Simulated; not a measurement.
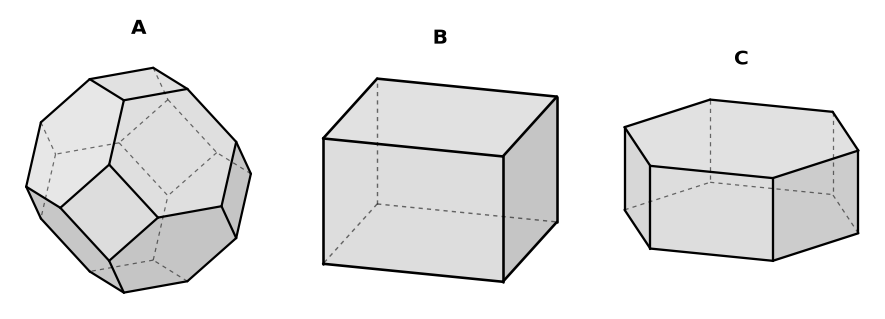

First Brillouin zones computed for the structures below (computed or model cells, partly hypothetical), each scaled to its frame and seen from the same direction (third Cartesian axis up).

> Match each zone to its crystal.
1. AlGaP2, P-4m2 (No. 115), a = 3.90 Å, b = 3.90 Å, c = 5.50 Å, α = 90.00°, β = 90.00°, γ = 90.00°
2. InP, F-43m, No. 216, a = 5.96 Å, b = 5.96 Å, c = 5.96 Å, α = 90.00°, β = 90.00°, γ = 90.00°
3. Br, No. 64, Cmce, a = 7.20 Å, b = 4.02 Å, c = 8.53 Å, α = 90.00°, β = 90.00°, γ = 90.00°

A is 2 (face-centred cubic, a truncated octahedron); B is 1 (primitive tetragonal, a parallelepiped); C is 3 (base-centred orthorhombic, a hexagonal prism).

Timing: 3 timed runs behind this (inputs of 2 to 4 atoms) needed 4.3 to 50 s of wall time each, on 1 to 4 threads of AMD EPYC 9R45 (Zen 5) or Arm Neoverse V1. The hosts were shared with other jobs. The program was a development build.
